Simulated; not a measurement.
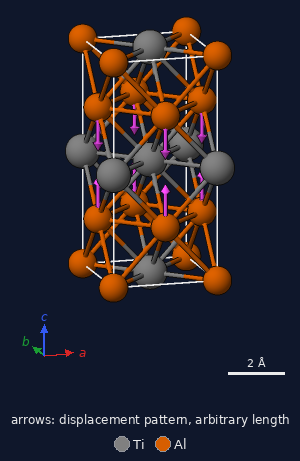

Phonons of solid Ti₃Al₅, at the zone centre. The optical levels lie at 123, 176 (×2), 197 (×2), 225, 251 (×2), 280, 281, 284, 289, 299 (×2), 316 (×2), 323, 328 (×2), 340 (×2) cm⁻¹. One mode is drawn. The pink arrows are the displacements of the atoms (eigenvector over the root of the mass), of arbitrary overall length and sign. A ball-and-stick model of the cell of the calculation, seen slightly off an axis.

Level of theory: DFT PBEsol, scalar-relativistic, plane waves, PAW. Settings: plane-wave cutoff 420 eV; k-point mesh 10 × 10 × 6; occupations gaussian; smearing width 0.15 eV; no spin polarisation.

Q: Which of these frequencies is the drawn mode's?

A: The level at 281 cm⁻¹. This is the A₁g mode, optical level 7 of 14, counted from below, Raman-active by symmetry. The Ti (1b) and Ti (1c) and Ti (1d) and Al (1a) atoms stay at rest; all motion is along c; atoms of one kind move against one another, with no net shift of their sublattice.

Timing: the PBEsol phonon run behind this took 3.1 min on 2 threads of Intel Xeon Platinum 8375C (Ice Lake), with a peak memory of 0.98 GiB. The command was `dft run input.yaml --threads 2 --pin off --max-ram 5120MiB --backend cpu --events-out ev --progress --plain --runs-dir out`. The host was shared, and the program was a development build.
